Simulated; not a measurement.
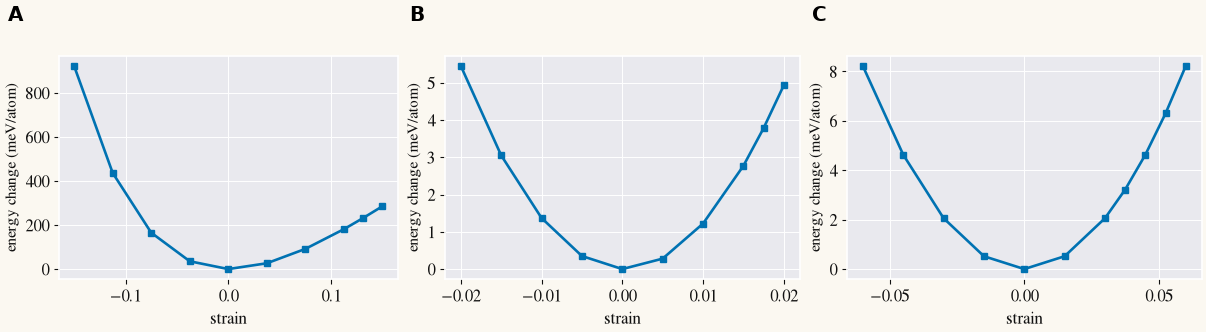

Each panel shows the energy change against strain for one of these solids: Ag, Fm-3m (No. 225), 17.8 Å³/atom, strain pattern [1, 1, 0, 0, 0, 0]; SiO₂, P3_121 (No. 152), 13.3 Å³/atom, strain pattern [0, 1, 0, 0, 0, 0]; ZnS, P6_3mc (No. 186), 19.6 Å³/atom, strain pattern [0, 0, 0, 0, 1, 0].

Method: homogeneous strain of a crystal along one Voigt pattern with engineering shear, fractional coordinates fixed, by plane-wave density functional theory with PAW datasets, free energies less that of the undisturbed cell, pressure positive in compression; scalar-relativistic. Level: PBE, no spin polarisation.

Match the panels to the solids.

Answer. A is Ag (energy change from 0 meV/atom to 922 meV/atom); B is SiO₂ (energy change from 0.00 meV/atom to 5.45 meV/atom); C is ZnS (energy change from 0.00 meV/atom to 8.22 meV/atom).

For ZnS, limits of the calculation: reference crystal is not relaxed.

Time and hardware: 27 of the runs behind this (PBE single point) took 6 to 39 s of wall time each (median 11 s), on 1 to 2 threads of AMD EPYC (Zen 3) or Arm Neoverse V2. The hosts were shared with other jobs. The program was a development build.
